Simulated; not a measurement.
## Electronic structure of AlNi$_{3}$ in real space

Input

```
crystal:
  lattice:
    - [3.5230547267, 0.0, 0.0]
    - [0.0, 3.5230547267, 0.0]
    - [0.0, 0.0, 3.5230547267]
  atoms:
    - { symbol: Ni, position: [0.5, 0.5, 0.0], spin: 1.0 }
    - { symbol: Ni, position: [0.5, 0.0, 0.5], spin: 1.0 }
    - { symbol: Ni, position: [0.0, 0.5, 0.5], spin: 1.0 }
    - { symbol: Al, position: [0.0, 0.0, 0.0] }
hamiltonian:
  xc: pbe
  pseudopotentials: { kind: paw }
magnetization:
  spin_polarized: true
kpoints:
  mp_grid: { grid: [8, 8, 8] }
scf:
  occupations: { method: gaussian, width: 0.021 }
output:
  forces: true
  stress: true
  eigenvalues: true
  write_density: true
  write_potential: true
  elf: true
  volumetric_format: npy
```

Launched as:

```sh
dft run input.yaml --threads 2 --pin off --max-ram 5632MiB --backend cpu --events-out ev --progress --plain --runs-dir out
```

Below, planes, directions and counts refer to the conventional cell (a = 3.52 Å, b = 3.52 Å, c = 3.52 Å, α = 90.00°, β = 90.00°, γ = 90.00°).

Space group Pm-3m; a cell that goes back to a database of computed crystals (as listed there, or changed since), not necessarily the ambient phase; computed pressure about 7 GPa in this cell; spin-polarised.

Computed with Kohn-Sham DFT of a periodic cell, PBE, built-in PAW.

Core electrons are frozen (PAW), and the valence fields are smoothed inside the atomic spheres.

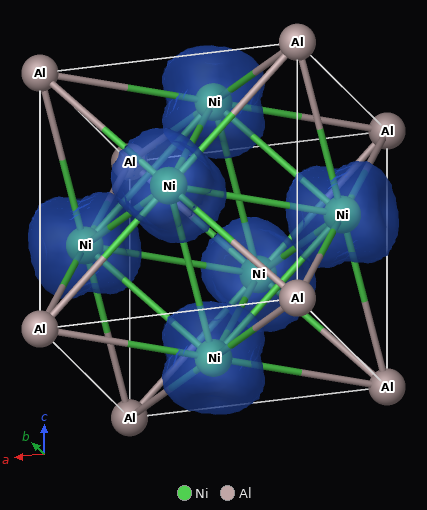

Figure 1. Isosurfaces of the magnetisation density (up minus down) at +0.04 (blue) and −0.04 e/Å³ (red), seen at an oblique angle. Sticks mark near contacts.

Describe the spin distribution.

The largest spin moments sit on Ni: +0.3 μB (×3) in one cell of 4 atoms: parallel moments (a ferromagnetic arrangement) in this solution. The cell of the calculation (4 atoms) carries 0.8 μB of net spin moment. Only one sign reaches the isovalue.

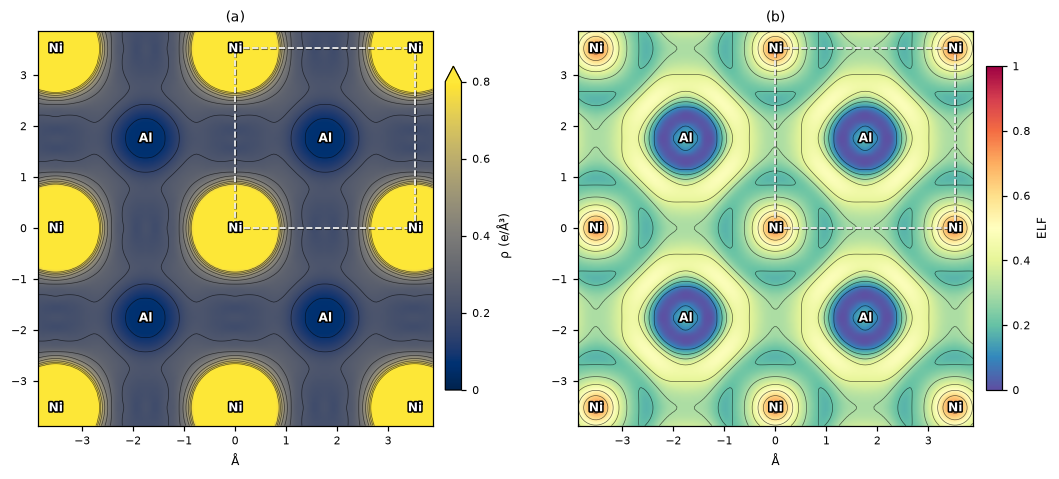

Figure 2. (a) valence charge density (pseudo); (b) electron localisation function on the (001) plane of the conventional cell.

What do the fields say about this system?

Atoms in the plane: Ni and Al.
Al–Ni (2.49 Å): ρ at the midpoint is about 0.3 e/Å³; the ELF is about 0.35 at the midpoint.
Between the atoms the lowest density in this plane is 0.19 e/Å³.
The features right at Ni lie inside the PAW spheres, where the map follows smoothed inner orbitals and isn't to be read closely.

The PBE single point behind this (4 atoms in its input) took 4.3 s (wall time) on 2 threads of Intel Xeon 6975P-C (Granite Rapids), with a peak memory of 0.46 GiB. The host was shared, and the program was a development build.
